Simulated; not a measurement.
# Calculations on InSe

Part 1: Relaxation

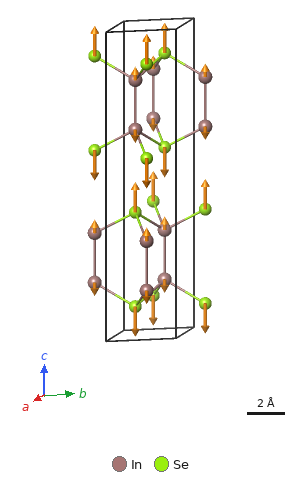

This is a relaxation of solid InSe (set up in P6_3/mmc). The starting structure is drawn; orange arrows show the displacements (the part carried along by the change of the cell is left out), magnified 30 times.

A ball-and-stick model of the cell of the calculation, seen slightly off an axis.

Case: volume × 0.97, shape and atoms relaxed.

The calculation used an electronic-structure code, DFT r2SCAN, scalar-relativistic, plane waves, PAW. Settings: plane-wave cutoff 500 eV; k-point mesh 12 × 12 × 2; occupations gaussian; smearing width 0.02 eV; no spin polarisation; cell relaxed at fixed volume; force threshold 0.01 eV/Å; at most 30 steps.

**Atoms of which element are displaced furthest, and by how much?**

Selenium: up to 0.056 Å, against 0.025 Å for indium.

**What did the optimiser do to the structure, and how much energy did it gain?**

After 2 accepted moves (4 points after the start) the energy has fallen by 3.0 meV per atom. The largest force component goes from 0.25 to 0.0044 eV/Å. Pressure: 1.64 GPa at the start and 0.60 GPa at the end. The line search rejected the trial step at point 1 of the run, counted from 0. At 1 point the geometry stayed and the basis and grid were re-selected for the new cell (energy shift of less than 0.05 meV per atom at most each time). The largest moves relative to the cell, 0.056 Å, are those of Se atoms. By element the largest moves are Se 0.056 Å, In 0.025 Å. The drawn cell changes at constant volume: a = b 4.002 → 4.024 Å (+0.5 %), c 17.247 → 17.061 Å (−1.1 %). Some distances before and after: In–In 2.769 → 2.789 Å, In–Se 2.625 → 2.645 Å. The space group stays P6_3/mmc (No. 194). Cost: 3.5 min on 2 threads of Arm Neoverse V2 (shared host), peak memory 1.3 GiB.

Limits of the set-up: without a dispersion correction the spacing of layers or molecules that only dispersion holds together is unreliable.

Part 2: Relaxation

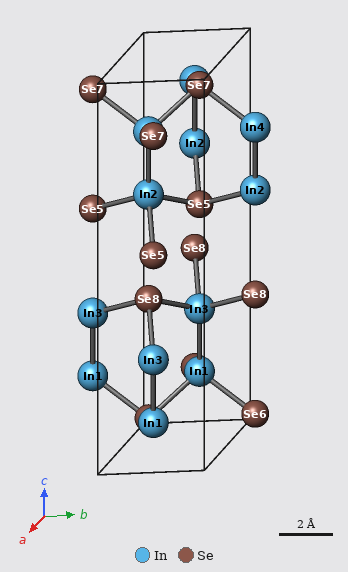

Starting structure of crystalline InSe (set up in P6_3/mmc). A ball-and-stick model of the cell of the calculation, seen from a free direction.

Case: volume × 1.03, shape and atoms relaxed.

Level of theory: DFT r2SCAN, scalar-relativistic, plane waves, PAW.

The input:
```yaml
crystal:
  lattice:
    - [4.0832885474, 0.0, 0.0]
    - [-2.0416442737, 3.536231613, 0.0]
    - [0.0, 0.0, 17.5955461816]
  atoms:
    - { symbol: In, position: [0.3333333333, 0.6666666667, 0.1697242903] }
    - { symbol: In, position: [0.6666666667, 0.3333333333, 0.6697242903] }
    - { symbol: In, position: [0.3333333333, 0.6666666667, 0.3302757097] }
    - { symbol: In, position: [0.6666666667, 0.3333333333, 0.8302757097] }
    - { symbol: Se, position: [0.3333333333, 0.6666666667, 0.597497022] }
    - { symbol: Se, position: [0.6666666667, 0.3333333333, 0.097497022] }
    - { symbol: Se, position: [0.3333333333, 0.6666666667, 0.902502978] }
    - { symbol: Se, position: [0.6666666667, 0.3333333333, 0.402502978] }
basis:
  ecutwfc: 500
kpoints:
  mp_grid: { grid: [12, 12, 2] }
hamiltonian:
  xc: r2scan
scf:
  occupations: { method: gaussian, width: 0.02 }
output:
  forces: true
  stress: true
  eigenvalues: true
relax:
  adjacent_minimum: "off"
  f_tol: 0.01
  max_steps: 30
  cell: { stress_tol: 0.1, fix: [volume] }
```

Command:
```bash
dft run input.yaml --threads 2 --pin off --max-ram 5120MiB --backend cpu --events-out ev --progress --plain --runs-dir out
```

Question: Predict the outcome.

Answer: After 2 accepted moves (4 points after the start) the energy has fallen by 23.7 meV per cell of the calculation. Largest force component: 0.21 eV/Å at the start, 0.0054 eV/Å at the end. The pressure goes from −1.35 to −0.33 GPa. The line search rejected the trial step at point 1 of the run, counted from 0. At 1 point the geometry stayed and the basis and grid were re-selected for the new cell (energy shift of less than 0.05 meV per cell of the calculation at most each time). The largest moves relative to the cell, 0.064 Å, are those of Se5, Se6, Se7 and Se8. Se6 goes along +c. By element the largest moves are Se 0.064 Å, In 0.031 Å. The drawn cell changes at constant volume: a = b 4.083 → 4.056 Å (−0.7 %), c 17.596 → 17.837 Å (+1.4 %). Among the contacts that change: In1–In3 2.825 → 2.803 Å, In1–Se6 2.678 → 2.656 Å. The space group stays P6_3/mmc (No. 194). Cost: 3.8 min on 2 threads of Arm Neoverse V2, with other jobs on the host, peak memory 1.3 GiB.

The end point in the same view:

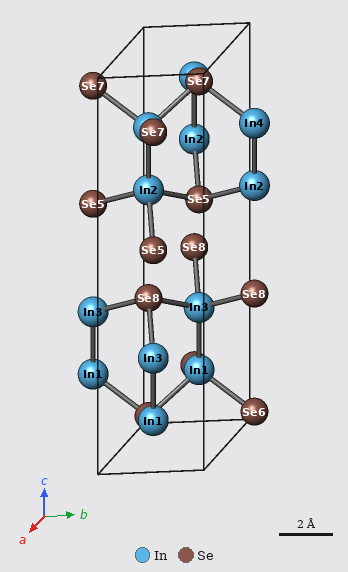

Limits of the set-up: without a dispersion correction the spacing of layers or molecules that only dispersion holds together is unreliable.

Part 3: A change

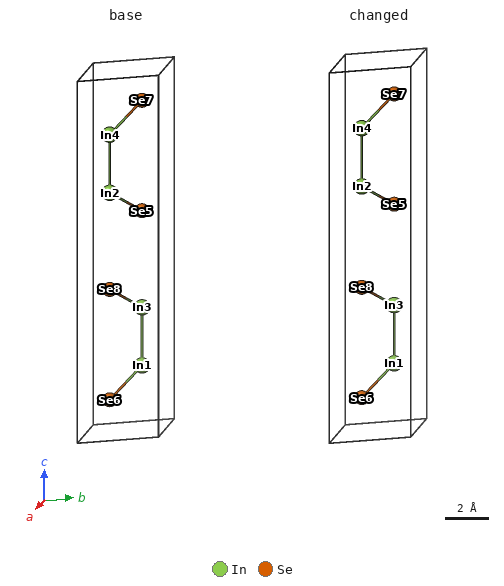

Left: crystalline InSe (set up in P6_3/mmc). Right: the same structure after one change, at the same scale. The picture is a ball-and-stick view of the cell of the calculation, seen slightly off an axis.

Level of theory: DFT r2SCAN, scalar-relativistic, plane waves, PAW. Settings: plane-wave cutoff 500 eV; k-point mesh 12 × 12 × 2; occupations gaussian; smearing width 0.02 eV; no spin polarisation.

Question: What distinguishes the right structure from the left one?

Answer: The volume is changed by +3.0 %. The cell's shape and the atoms are relaxed at that volume.

Question: And its effect?

Answer: The energy changes by less than 1 meV per atom. Pressure: 0.0 GPa before, −0.3 GPa after. Cell: a = b 4.043 → 4.056 Å (+0.3 %), c 17.423 → 17.837 Å (+2.4 %). Volume +3.0 %. The largest moves relative to the cell, 0.064 Å, are those of Se5, Se6, Se7 and Se8. Se7 goes along −c. Largest moves by element: Se 0.064 Å, In 0.031 Å. Some distances before and after: In–In 2.797 → 2.803 Å, In–Se 2.652 → 2.656 Å. The space group stays P6_3/mmc (No. 194).

Limits of the set-up: without a dispersion correction the spacing of layers or molecules that only dispersion holds together is unreliable.
